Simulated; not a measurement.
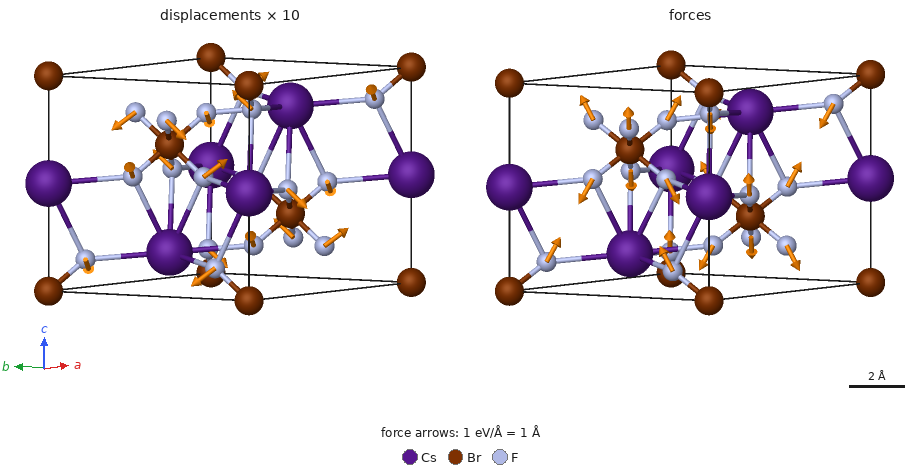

Left: crystalline CsBrF$_{6}$ (set up in R-3) in its unrelaxed database cell, with orange arrows for the displacements applied to it (without the part that the change of the cell carries along). Right: the displaced structure with the computed forces. Besides, the cell is strained by −3.4 % along c and −0.4 % across it (volume −4.2 %). Style: ball-and-stick. Shown: the conventional cell (3 times the calculation's cell), from a free direction. Lengths and directions refer to the drawn axes.

These are results of an electronic-structure code, DFT PBEsol, scalar-relativistic, plane waves, PAW, not measurements. (plane-wave cutoff 420 eV; k-point mesh 6 × 6 × 6; occupations gaussian; smearing width 0.02 eV; no spin polarisation)

Question: Describe the distortion and the response.

Answer: The F atoms are displaced by 0.11 Å relative to the cell. No relaxation follows. Energy change: +31.5 meV per atom. The pressure goes from 3.2 to 5.3 GPa. The principal stresses (compression positive) are 7.6 GPa along c and 4.2 GPa across it. The largest forces, 1.1 eV/Å, act on 6 F atoms of the calculation's cell. The forces have little in common with the displacements (cosine −0.20). The gap on the k-mesh goes from 4.22 to 3.79 eV. Among the bonded contacts that change: Cs–F 3.093 → 3.066 Å, Br–F 1.854 → 1.841 Å, Cs–F 3.262 → 3.255 Å. The space group stays R-3 (No. 148).

Cost: of two timed runs behind this (PBEsol single point; inputs of 8 atoms), the shorter took 14 s of wall time and the longer 19 s, on one thread of Intel Xeon at 2.7 GHz. Launch command: `dft run input.yaml --threads 1 --pin off --max-ram 2560MiB --backend cpu --events-out ev --progress --plain --runs-dir out`. The hosts were shared with other jobs. The program was a development build.
